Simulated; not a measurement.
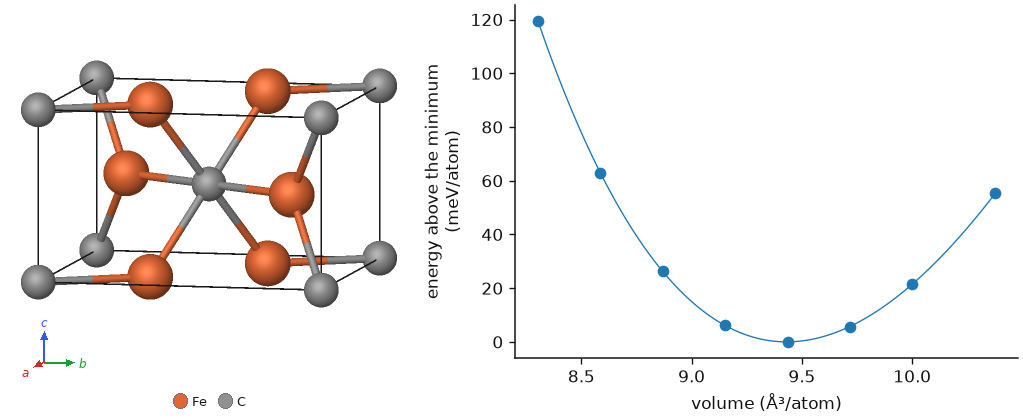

The figure shows the energy above the minimum against volume for Fe₂C, space group Pnnm (No. 58). The conventional cell is drawn beside the plot.

The given structure:
```
Fe C
1.0
     4.26977    0.00000    0.00000
     0.00000    4.70856    0.00000
     0.00000    0.00000    2.81575
Fe C
4 2
Direct
  0.25043 0.65620 0.00000
  0.74957 0.34380 0.00000
  0.24957 0.15620 0.50000
  0.75043 0.84380 0.50000
  0.00000 0.00000 0.00000
  0.50000 0.50000 0.50000
```

Calculation: third-order Birch-Murnaghan fit to density functional energies at scaled volumes of the given relaxed cell, shape and atoms relaxed at each volume; energies count from the fitted minimum; plane waves with PAW datasets, Γ-centred k mesh. Level: PBE, collinear spin. The state reached is ferromagnetic.

```
       setting     value
   wave cutoff    420 eV
        k mesh    8×8×12
   occupations  Gaussian
smearing width    0.1 eV
```

From this curve and the settings, what does the calculation give for the pressure and largest moment at the same points?

The pressure falls from 38.65 GPa at volume 8.303 Å³/atom to −17.18 GPa at 10.378 Å³/atom, and changes sign near 9.43 Å³/atom. The largest moment rises from 1.25 μB at volume 8.303 Å³/atom to 1.76 μB at 10.378 Å³/atom.

| volume (Å³/atom) | pressure (GPa) | largest moment (μB) |
| --- | --- | --- |
| 8.303 | 38.65 | 1.25 |
| 8.586 | 26.09 | 1.32 |
| 8.869 | 15.85 | 1.41 |
| 9.152 | 7.28 | 1.50 |
| 9.435 | −0.02 | 1.57 |
| 9.718 | −6.28 | 1.63 |
| 10.001 | −11.51 | 1.69 |
| 10.378 | −17.18 | 1.76 |

Wall time of the runs with 6 atoms in the input, where recorded: PBE fixed-volume relaxation (7 runs), 1.8 to 2.2 min each; PBE cell relaxation, 3 min. They ran on 2 threads of Arm Neoverse V2. Launch command: `dft run input.yaml --threads 2 --pin off --max-ram 5120MiB --backend cpu --events-out ev --progress --plain --runs-dir out`. This isn't a like-for-like benchmark. The hosts were shared, and the program was a development build.
